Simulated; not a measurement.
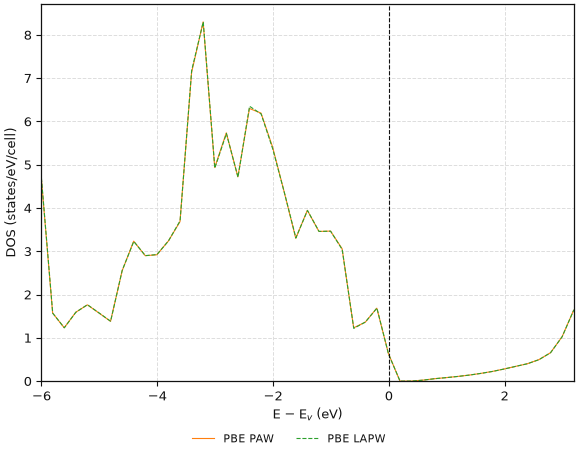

Total densities of states of InAgO2, space group R-3m, 4 atoms in the cell, by two methods on the same cell. Each is counted from its own valence-band top.

What changes from one method to the other?

Answer. The gap hardly changes: PBE PAW gives a gap of 0.37 eV and PBE LAPW gives a gap of 0.37 eV.

Settings. PBE PAW: DFT, PBE, PAW with the program's default frozen-core files, scalar-relativistic, no spin polarisation, 11×11×11 k mesh, 420 eV cutoff, Fermi-Dirac smearing of 0.01 eV. PBE LAPW: DFT, PBE, all-electron LAPW, scalar-relativistic, no spin polarisation, 11×11×11 k mesh.

Run times: of two timed runs behind this (inputs of 4 atoms), the shorter took 49 s of wall time and the longer 3 min, on one thread (processor not recorded). The program was a development build.
